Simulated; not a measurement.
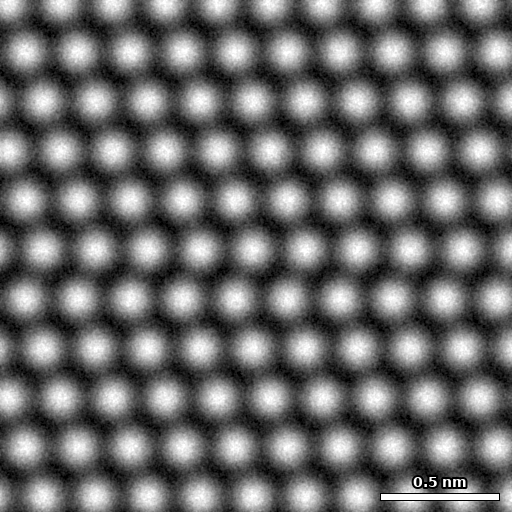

iDPC-like image of Fe (Fm-3m, No. 225) along [110]. Simulated as the projected potential of neutral atoms (B = 0.8 Å²) blurred by a 1.23 Å probe, the thin-sample limit of integrated differential phase contrast. The display is stretched by a gamma of 0.8; percentages refer to the linear signal. Shot noise was added.

One planar defect was built into the perfect crystal by geometry alone, without relaxation. Host structure: the geometry given to an electronic-structure calculation, possibly off equilibrium.

Find the planar defect and say what kind it is.

A planar fault (a stacking fault) runs horizontally about 12 Å below the top edge. The part above it is shifted along the boundary by 2/3 of the 2.25 Å repeat of the rows (1.5 Å to the right, the same as 0.8 Å to the left); both parts keep the same orientation.

Run time: the calculation behind this (2 atoms in its input) took 25 s (wall time) on 4 threads of Arm Neoverse V1, with a peak memory of 0.92 GiB. The host was shared, so the time is rough. The program was a development build.
